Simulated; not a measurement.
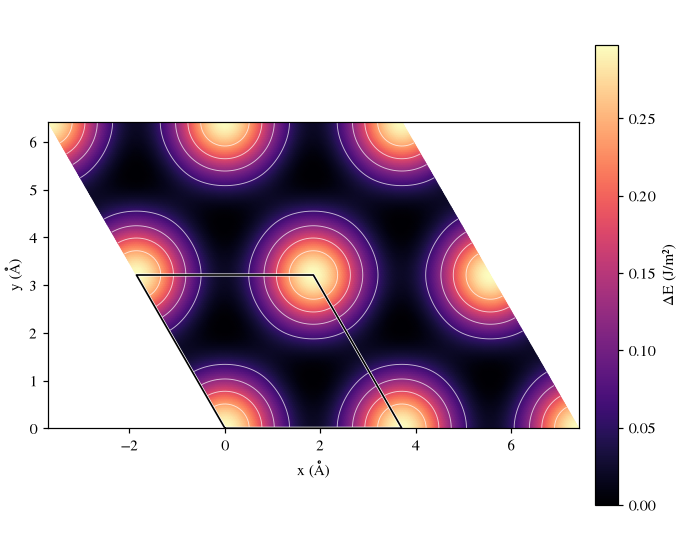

A bilayer of two PtSe₂ sheets (1T type), the upper one turned by 180 degrees about the normal (6 atoms in the cell). The upper layer of a bilayer is slid over the lower one; relaxed at each slide: nothing; the origin of the map has Se4 above Se3; the distance between the facing planes is held at 3.11 Å. Places are given modulo a cell vector. The map is drawn in real space over the plane of the slide. The grid has 6 × 6 points; 7 points were computed and 29 follow by symmetry. Energies are in J/m², from the lowest grid point. At a held distance the lowest stacking need not be the one that binds best once the distance relaxes. The calculation used DFT PBE+D3(BJ), scalar-relativistic, plane waves, PAW. Settings: cutoff 420 eV, k-mesh 9×9×1, gaussian smearing 0.05 eV, no spin polarisation.

The picture shows a smooth colour map with a few white contour lines, the outline of one cell of the 2 × 2 shown. Between grid points the surface is interpolated.

The lowest grid point is at (2/6, 4/6) of the cell vectors; the map holds 2 wells of about this depth. The highest grid point, (0/6, 0/6) of the cell vectors, lies 0.297 J/m² above the lowest. On the interpolated surface the easiest way out of the lowest well to a well of about the same depth near (4/6, 2/6) of the cell vectors passes a barrier of about 0.021 J/m². Facing atoms of the upper layer at the lowest point: Se above Se of a deeper plane, the Pt behind them above Se; at the highest: Se above Se, the Pt behind them above Pt.

The scan is repeated with relaxation at each point (the heights of all atoms); all else is set up alike. 

What does this change do to the map?

The lowest place stays at (2/6, 4/6) of the cell vectors. The span from the lowest to the highest grid point shrinks from 0.297 to 0.238 J/m². The easiest pass out of the lowest well goes from about 0.021 to about 0.051 J/m² on the interpolated surfaces. In the new map: facing atoms of the upper layer at the lowest point: Se above Se of a deeper plane, the Pt behind them above Se; at the highest: Se above Se, the Pt behind them above Pt. The relaxed distance between the facing planes is 2.67 Å at the lowest and 3.59 Å at the highest point.

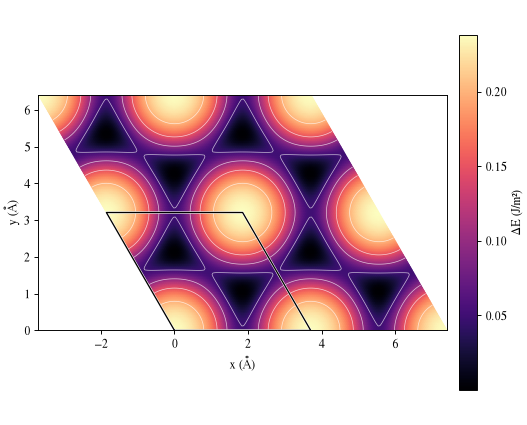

The map after the change, on a colour scale of its own. In the figure: a smooth colour map with a few white contour lines, the outline of one cell of the 2 × 2 shown. Between grid points the surface is interpolated.

PAW datasets: the set soft_1.

Run times: of two timed runs behind this (inputs of 6 atoms), the shorter took 3.2 min of wall time and the longer 20 min, on 1 to 2 threads of AMD EPYC 7R43 (Zen 3) or Intel Xeon 6975P-C (Granite Rapids). Launch command of the longer: `dft run input.yaml --threads 1 --pin off --max-ram 3072MiB --backend cpu --events-out ev --progress --plain --runs-dir out`. The hosts were shared with other jobs. The program was a development build.
